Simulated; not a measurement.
## Band-structure calculation, with input and output: PbF$_{2}$

PbF$_{2}$ (3 atoms in the cell), computed with DFT PBE, spin-orbit coupling, plane waves, PAW.

The structure derives from an entry of the Crystallography Open Database.

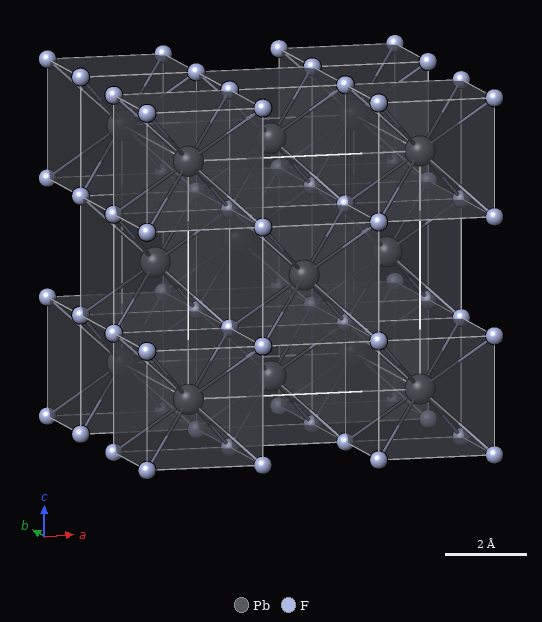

*The structure as given in the input (polyhedral view of the cell 4 times as large as that of the calculation, set on its symmetry axes, seen slightly off an axis; polyhedra are completed across the faces of the cell).*

## Results in brief

| quantity | value |
| --- | --- |
| outcome | converged |
| space group (tolerance 0.01 Å) | Fm-3m (225) |
| electrons treated | 28 |
| free energy | −13563.0393 eV |
| Fermi energy | 6.480 eV |
| gap on the k-point mesh | 4.04 eV |
| gap on the band path | 4.04 eV |
| net moment of the cell | 0.00 μB |
| integrated absolute moment | 0.00 μB |
| pressure | −0.07 GPa |
| largest force (length of the vector) | under 0.001 eV/Å |
| hardware | 1 thread of Arm Neoverse N1, 98 GiB of memory available, shared host |
| wall time | 47 s |
| peak memory | 0.43 GiB |

## The input
```yaml
crystal:
  lattice:
    - [0.0, 2.9999686907, 2.9999686907]
    - [2.9999686907, 0.0, 2.9999686907]
    - [2.9999686907, 2.9999686907, 0.0]
  atoms:
    - { symbol: Pb, position: [0.0, 0.0, 0.0] }
    - { symbol: F, position: [0.25, 0.25, 0.25] }
    - { symbol: F, position: [0.75, 0.75, 0.75] }
basis:
  ecutwfc: 420
kpoints:
  mp_grid: { grid: [8, 8, 8] }
  band_path:
    path:
      - [[0.0, 0.0, 0.0], [0.5, 0.0, 0.5], [0.625, 0.25, 0.625]]
      - [[0.375, 0.375, 0.75], [0.0, 0.0, 0.0], [0.5, 0.5, 0.5], [0.5, 0.25, 0.75], [0.5, 0.0, 0.5]]
    npoints: 10
hamiltonian:
  xc: pbe
scf:
  occupations: { method: gaussian, width: 0.02 }
output:
  forces: true
  stress: true
  eigenvalues: true
  populations: true
  dos: { projected: true, de: 0.02 }
  bader: false
  write_density: true
  write_potential: true
  elf: true
  volumetric_format: npy
magnetization:
  noncollinear: true
  spin_orbit: true
```

Run as:
```bash
dft run input.yaml --threads 1 --pin off --max-ram 2560MiB --backend cpu --events-out ev --progress --plain --runs-dir out
```

## The program's output
```
Engine: dft, aarch64-unknown-linux-gnu
Pseudopotentials: kind: paw_fr
Pseudopotential: Pb, paw_fr, valence charge 14, recommended cutoff 420 eV (normal), Pb.paw#standard-fr
Pseudopotential: F, paw_fr, valence charge 7, recommended cutoff 420 eV (normal), F.paw#standard-fr
Functional definition: PBE
  parameter kappa = 0.804
  parameter beta = 0.06672455060314922
  exchange = pbe_x(kappa = kappa, mu = beta*pi^2/3)
  correlation = pbe_c(beta = beta)
non-collinear run that drives no moment, with spin-orbit: no starting moment large enough to seed its density (crystal.atoms[].spin), no starting occupations that ask for one, no magnetisation constraint and no magnetic field, so the semilocal B_xc is pinned to zero
Crystal: 3 atoms, lattice volume = 53.998 Å³
Basis set: ecut = 420 eV, 1067 PW (Γ), exchange–correlation on 60×60×60 points (8 copies of the dense FFT grid, shifted against one another)
Bands: 36, of which v1, the nominal top of the filled ones, is band 28 counted from 1 (27 counted from 0)
Symmetry: 48 space group operations + 48 with time reversal
Magnetic group: BNS 225.117 (UNI 1619), of the structure as read, at distance tolerance 3.8e-5 Å
k-points: 29 of 512
Projection manifold: j_resolved (fully-relativistic pseudo-atomic orbitals)
Non-local potential: Pb, projectors of the file, l = 0: 2, l = 1: 4, l = 2: 4, l = 3: 4
Non-local potential: F, projectors of the file, l = 0: 2, l = 1: 4, l = 2: 2
PAW form: soft (Blöchl's): semilocal exchange-correlation on the pseudo side does not see the compensation charge
PAW one-centre angular grid: Pb, 590 points (default); XC on 96 Gauss nodes
PAW one-centre angular grid: F, 110 points (default); XC on 64 Gauss nodes
Initial density: superposition of atomic densities (chi_scale 0.1, normalization cell, long waves kept (reshape's long-wave potential 0.01 eV rms))
Initial wavefunctions: pseudopotential atomic-orbital guess
Functional: x = pbe(κ = 0.804, μ = 0.2195149727645171), c = pbe(β = 0.06672455060314922)
SCF iter   1: F=—  HF=-13563.759852 eV  |F-HF|=—  |Δ(HF+E_count)|=         —  Δρ=7.41e-2  dr2=2.50e0  dr2_m=0.00e0 (ungated)  ethr=3.10e-3  |M|=0.00e0 ∫|m|=0.00e0 μB  |m|>n=0.0e0 m-floor=0.0e0 τ_xc=0.0e0  β_m=0.30  ⟨swp⟩=9.4  Hψ=2781  notcnv=0
preconditioner: auto → none  [insulator: Δε(μ)=3.067 eV  Ē_g=17.088 eV  σ=0.020 eV  W_gap=1.00  n_scr=14 (ndim 8)  ℏωp=26.7 eV  f_vac=0.069  D(μ)=0.00/eV (n_scr^D=0)  ε∞_Penn≈3.4]
SCF iter   2: F=—  HF=-13563.049034 eV  |F-HF|=—  |Δ(HF+E_count)|=   7.11e-1  Δρ=2.28e-2  dr2=3.07e-1  dr2_m=0.00e0 (ungated)  ethr=3.10e-3  |M|=0.00e0 ∫|m|=0.00e0 μB  |m|>n=0.0e0 m-floor=0.0e0 τ_xc=0.0e0  β_m=0.33  ⟨swp⟩=3.0  Hψ=1177  notcnv=0  defer=60
SCF iter   3: F=—  HF=-13563.007186 eV  |F-HF|=—  |Δ(HF+E_count)|=   4.18e-2  Δρ=1.34e-2  dr2=7.54e-2  dr2_m=0.00e0 (ungated)  ethr=1.10e-3  |M|=0.00e0 ∫|m|=0.00e0 μB  |m|>n=0.0e0 m-floor=0.0e0 τ_xc=0.0e0  β_m=0.47  ⟨swp⟩=3.4  Hψ=1086  notcnv=0  defer=60
SCF iter   4: F=—  HF=-13563.033573 eV  |F-HF|=—  |Δ(HF+E_count)|=   2.64e-2  Δρ=4.97e-3  dr2=6.76e-3  dr2_m=0.00e0 (ungated)  ethr=2.69e-4  |M|=0.00e0 ∫|m|=0.00e0 μB  |m|>n=0.0e0 m-floor=0.0e0 τ_xc=0.0e0  β_m=0.65  ⟨swp⟩=3.0  Hψ=1012  notcnv=0  defer=60
SCF iter   5: F=—  HF=-13563.039272 eV  |F-HF|=—  |Δ(HF+E_count)|=   5.70e-3  Δρ=2.83e-4  dr2=3.24e-5  dr2_m=0.00e0 (ungated)  ethr=2.41e-5  |M|=0.00e0 ∫|m|=0.00e0 μB  |m|>n=0.0e0 m-floor=0.0e0 τ_xc=0.0e0  β_m=0.69  ⟨swp⟩=2.0  Hψ=782  notcnv=0  defer=60
SCF iter   6: F=—  HF=-13563.039269 eV  |F-HF|=—  |Δ(HF+E_count)|=   3.44e-6  Δρ=5.03e-5  dr2=7.39e-7  dr2_m=0.00e0 (ungated)  ethr=1.16e-7  |M|=0.00e0 ∫|m|=0.00e0 μB  |m|>n=0.0e0 m-floor=0.0e0 τ_xc=0.0e0  β_m=0.82  ⟨swp⟩=2.0  Hψ=891  notcnv=0  defer=60
SCF iter   7: F=-13563.039269 eV  HF=-13563.039269 eV  |F-HF|=1.74e-8  |Δ(HF+E_count)|=   2.46e-7  Δρ=6.78e-6  dr2=2.44e-8  dr2_m=0.00e0 (ungated)  ethr=3.57e-10  |M|=0.00e0 ∫|m|=0.00e0 μB  |m|>n=0.0e0 m-floor=0.0e0 τ_xc=0.0e0  ⟨swp⟩=16.3  Hψ=4124  notcnv=0
SCF 1 converged in 7 iterations: F = -13563.039269 eV  dr2 = 2.44e-8
  greatest PAW one-centre occupation: 0.983 electrons in one spin orbital (limit 2), on the Pb atom at site 0 (counted from 0), in its partial waves of l = 2
NSCF: frozen V_eff on 62 k-points
SCF converged after 7 iterations
Magnetization: |M| = 0.0000 μB,  M = (+0.0000, +0.0000, +0.0000) μB
Absolute magnetization: 0.0000 μB (∫|m|)
  site 0: m = (+0.0000, +0.0000, +0.0000) μB, |m| = 0.0000 μB  (R = 1.07 Å)
  site 1: m = (+0.0000, +0.0000, +0.0000) μB, |m| = 0.0000 μB  (R = 1.07 Å)
  site 2: m = (+0.0000, +0.0000, +0.0000) μB, |m| = 0.0000 μB  (R = 1.07 Å)
Free energy (F): -13563.039269 eV
Harris-Foulkes:  -13563.039269 eV  (|F-HF|=1.74e-8)
Internal energy: -13563.039269 eV  (E = F + TS)
E sigma→0 (E₀):  -13563.039269 eV
Fermi energy:    6.480346 eV
--- Per-component energies (eV) ---
  E_band       = -134.384038
  E_kinetic    = 697.666068
  E_local      = -2292.578916  (includes V_loc(G=0)·N_el)
  E_nonlocal   = 497.330564
  E_hartree    = 879.744197
  E_xc         = -381.407055
  E_vxc        = -337.895975  (∫ρ·V_xc dr)
  E_paw        = -10840.905746  (= ΣΔE_a)
  E_vpaw       = -458.402715  (= ΣTr[D̂ρ^β])
  E_aug_tail   = 0.004116  (compensation charges beyond the density's cutoff)
  E_ewald      = -2122.892497
  E_smearing   = -0.000000  (= −TS)
  E_closure    = 0.000000  (closes the sum)
  Σ components = -13563.039269   (vs F -13563.039269, Δ=0.00e0)
--- Forces (eV/Å), atoms counted from 1 ---
  atom   1  Pb    -0.00000000     0.00000000    -0.00000000
  atom   2  F      0.00000000    -0.00000000    -0.00000000
  atom   3  F      0.00000000    -0.00000000    -0.00000000
  max |Σ_I F_I| component: 1.16e-17 eV/Å
--- Stress (GPa, compression-positive) ---
       -0.066829      -0.000000       0.000000
       -0.000000      -0.066829       0.000000
        0.000000      -0.000000      -0.066829
  P = ⅓ Tr σ = -0.0668 GPa (-0.668 kbar)
--- Band table (eV; the first three rows and the last of 29) ---
  k-point 0: bands = ["-16.3820", "-16.3820", "-15.8290", "-15.8290", "-11.3882", "-11.3882", "-11.3882", "-11.3882", "-8.8553", "-8.8553", "-8.8173", "-8.8173", "-8.8173", "-8.8173", "-0.1184", "-0.1184", "2.1922", "2.1922", "2.1930", "2.1930", "2.1930", "2.1930", "2.5532", "2.5532", "2.7131", "2.7131", "2.7131", "2.7131", "9.4569", "9.4569", "11.8631", "11.8631", "11.8631", "11.8631", "15.0415", "15.0415"]
  k-point 1: bands = ["-16.3554", "-16.3554", "-15.8534", "-15.8534", "-11.3875", "-11.3875", "-11.3752", "-11.3752", "-8.8437", "-8.8437", "-8.8118", "-8.8118", "-8.8085", "-8.8085", "-0.3451", "-0.3451", "2.0626", "2.0626", "2.1518", "2.1518", "2.1736", "2.1736", "2.5891", "2.5891", "2.6836", "2.6836", "3.0411", "3.0411", "9.4234", "9.4234", "11.4813", "11.4813", "11.9833", "11.9833", "15.9178", "15.9178"]
  k-point 2: bands = ["-16.2852", "-16.2852", "-15.9167", "-15.9167", "-11.3857", "-11.3857", "-11.3450", "-11.3450", "-8.8361", "-8.8361", "-8.7985", "-8.7985", "-8.7677", "-8.7677", "-0.7801", "-0.7801", "1.8795", "1.8795", "2.0579", "2.0579", "2.1288", "2.1288", "2.5622", "2.5622", "2.6096", "2.6096", "3.6915", "3.6915", "9.2753", "9.2753", "11.1931", "11.1931", "12.2780", "12.2780", "17.1888", "17.1888"]
  k-point 28: bands = ["-16.0875", "-16.0875", "-16.0861", "-16.0861", "-11.3466", "-11.3466", "-11.3126", "-11.3126", "-8.7903", "-8.7903", "-8.7511", "-8.7511", "-8.7198", "-8.7198", "-1.6646", "-1.6646", "0.9940", "0.9940", "1.9425", "1.9425", "2.0472", "2.0472", "3.0125", "3.0125", "3.1224", "3.1224", "4.4625", "4.4625", "9.4142", "9.4142", "10.9492", "10.9492", "12.0313", "12.0313", "14.6450", "14.6450"]
--- Löwdin populations: 3 sites ---
  site symbol       q [e]
     0     Pb     12.8472
     1      F      7.5382
     2      F      7.5382
  spilling = 0.002726 (of n_electrons = 28.000000)
```

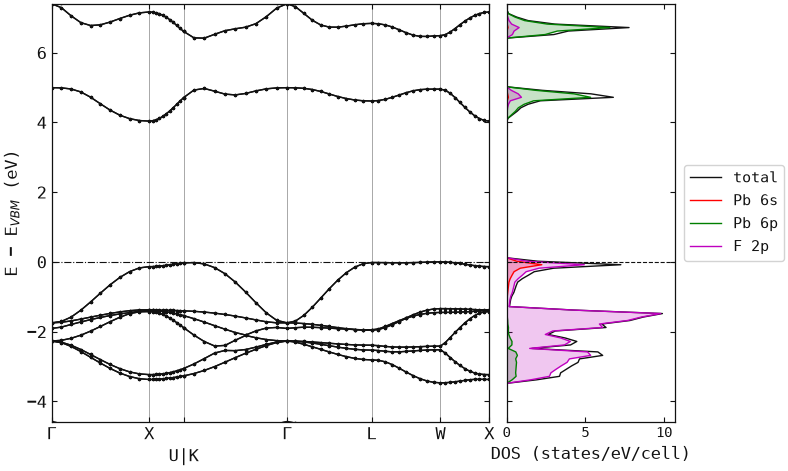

*Band structure along Γ–X–U|K–Γ–L–W–X and density of states (projected on Löwdin-orthogonalised atomic shells), with energies from the valence-band top.*

There is a gap of 4.04 eV on this path, indirect, from W to X.

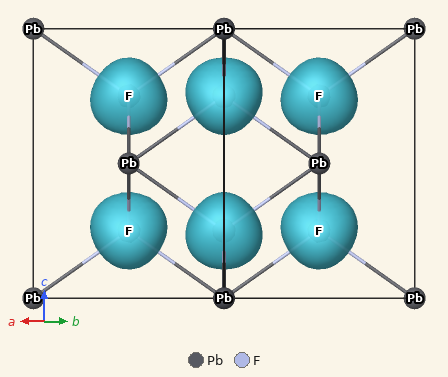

*Isosurface of the ELF at 0.65 (cyan), seen along [110]. Only the valence region is drawn (cores and ρ < 0.01 e/Å³ removed). Sticks mark near contacts. The outline is the cell set on symmetry axes.*

Core electrons are frozen (PAW), so the fields are smoothed inside the atomic spheres.

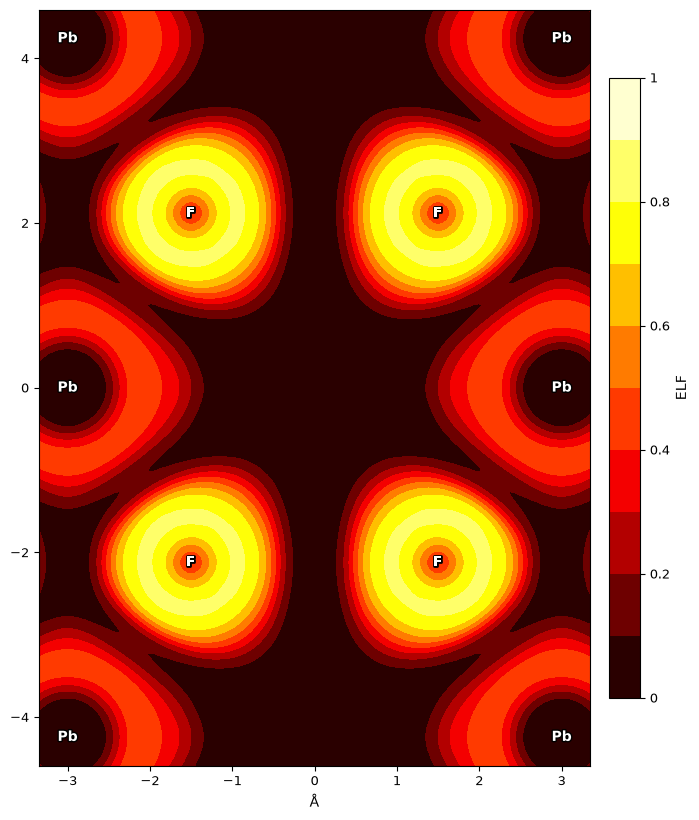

*Electron localisation function on the (011) plane of the conventional cell.*

Atoms in the plane: Pb and F.
